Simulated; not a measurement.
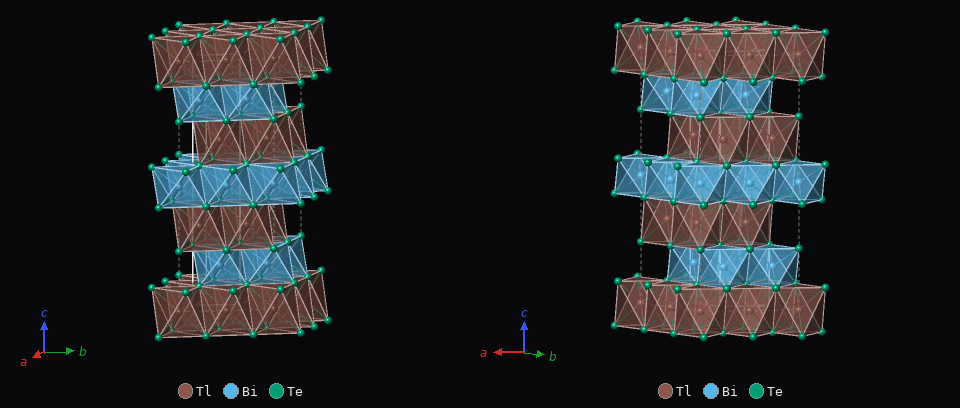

Polyhedra are drawn about Bi and Tl (bonds: Bi–Te below 3.6 Å and Te–Tl below 3.9 Å); other atoms are plain spheres. Two views of the same piece.

TlBiTe2 (space group R-3m, No. 166): a calculation's input that goes back to an entry of the Crystallography Open Database (an earlier step may have relaxed or displaced it).

What figure surrounds each Bi or Tl atom, and what does it share with the other drawn polyhedra?

Bi: BiTe6 octahedron, sharing edges with twelve neighbours and corners with six neighbours; Tl: TlTe6 octahedron, sharing edges with twelve neighbours and corners with six neighbours.

What is the connectivity of the polyhedra: isolated, groups, chains, layers or framework?

They form a three-dimensional framework of corner- and edge-sharing octahedra.
